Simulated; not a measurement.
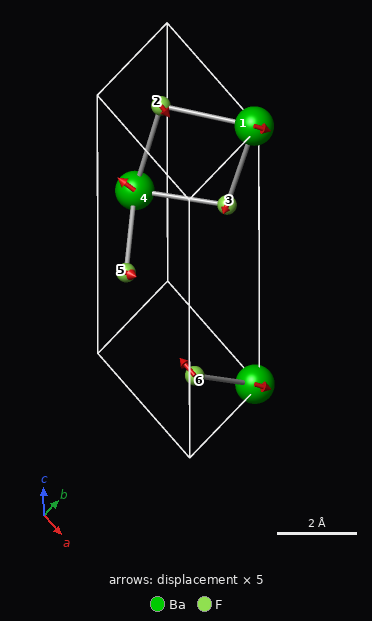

This is a relaxation of a crystal of BaF2 (built on the database structure type). The starting structure is drawn; red arrows show the displacements (the part carried along by the change of the cell is left out), magnified 5 times.

A ball-and-stick model of the cell of the calculation, reduced to other axes, seen from a free direction. Lengths and directions refer to the drawn axes.

Case: shaken.

Computed with DFT, PBEsol, plane waves, PAW.

Input
```yaml
crystal:
  lattice:
    - [0.0162581069, 3.0440906242, 3.0505549364]
    - [3.0478639191, -0.0047188471, 3.0715318904]
    - [6.1050789749, 6.1394862929, -0.0187888308]
  atoms:
    - { symbol: Ba, position: [0.0023696551, -0.0283566527, -0.0008410698] }
    - { symbol: F, position: [0.2650262729, 0.2270386554, 0.1209499445] }
    - { symbol: F, position: [0.7673159619, 0.7418061474, 0.3721671522] }
    - { symbol: Ba, position: [-0.0110702994, 0.0170693287, 0.505335285] }
    - { symbol: F, position: [0.269194806, 0.2186461408, 0.6321589686] }
    - { symbol: F, position: [0.7246342697, 0.7708138909, 0.8793277038] }
kpoints:
  mp_grid: { grid: [6, 6, 6] }
hamiltonian:
  xc: pbesol
scf:
  occupations: { method: fermi_dirac, width: 0.05 }
relax:
  f_tol: 0.01
  cell: {}
  max_steps: 120
```

Launched with:
```bash
dft run input.yaml --threads 2 --pin off --max-ram 2211MiB --backend cpu --events-out ev --progress --plain --runs-dir out
```

> What happened in the run?

Over 4 accepted moves (6 points after the start) the energy falls by 22.4 meV per atom. Largest force component: 0.59 eV/Å at the start, 0.00016 eV/Å at the end. Pressure: 1.53 GPa at the start and 0.01 GPa at the end. At 2 points the geometry stayed and the basis and grid were re-selected for the new cell (energy shift of 0.7 meV per atom at most each time). F6 moves most relative to the cell: 0.13 Å roughly along −a. By element the largest moves are F 0.13 Å, Ba 0.11 Å. The volume changes by +1.3 %, with a 4.300 → 4.339 Å (+0.9 %), b 4.310 → 4.339 Å (+0.7 %), c 7.488 → 7.516 Å (+0.4 %), α 90.3° → 90.0°, β 106.2° → 106.8°, γ 119.7° → 120.0°. Near-neighbour distances that change, for instance: Ba1–F6 2.827 → 2.657 Å, Ba4–F5 2.824 → 2.657 Å, Ba4–F5 (another image) 2.527 → 2.657 Å, Ba1–F6 (another image) 2.540 → 2.657 Å. Among the angles between lasting bonds that change: Ba1–F6–Ba1 116.1° → 109.5°, Ba4–F5–Ba4 114.3° → 109.5°, Ba4–F3–Ba4 105.2° → 109.5°. The space group (tolerance 0.01 Å) goes from P1 (No. 1) to Fm-3m (No. 225). The run took 2 min on 2 threads of Arm Neoverse V1 (shared host), peak memory 0.56 GiB.
